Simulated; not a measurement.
Scan of the density cutoff.
- system: H (Cmce, 4 atoms in the cell)
- method: DFT PBE, scalar-relativistic, plane waves, PAW; cutoff 420 eV, 6×6×6 k-mesh, Gaussian smearing of 0.02 eV
ΔE is the free energy less its value at the largest setting, 3780 eV.
Dashed lines or grey bands mark the tolerance: 1 meV/atom.
The atoms sit off their equilibrium sites.
Values: 840 eV, 1260 eV, 1680 eV and 3780 eV.

Question: How do the results converge (to 1 meV/atom and 0.02 eV)?

Answer: The free energy is within 1 meV/atom of the largest setting's value at every setting shown, 840 eV included. The largest deviation is 0.3 meV/atom. The gap on the mesh is within 0.02 eV of the largest setting's value at every setting shown, 840 eV included. The largest deviation is 0.001 eV.

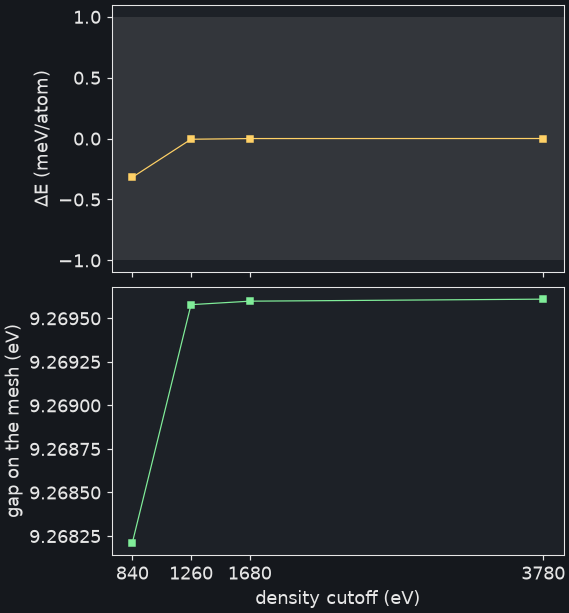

Timing: 4 timed runs behind this (PBE single point; inputs of 4 atoms) took 0.27 to 0.31 s of wall time each, on 2 threads (processor not recorded). The program was a development build.
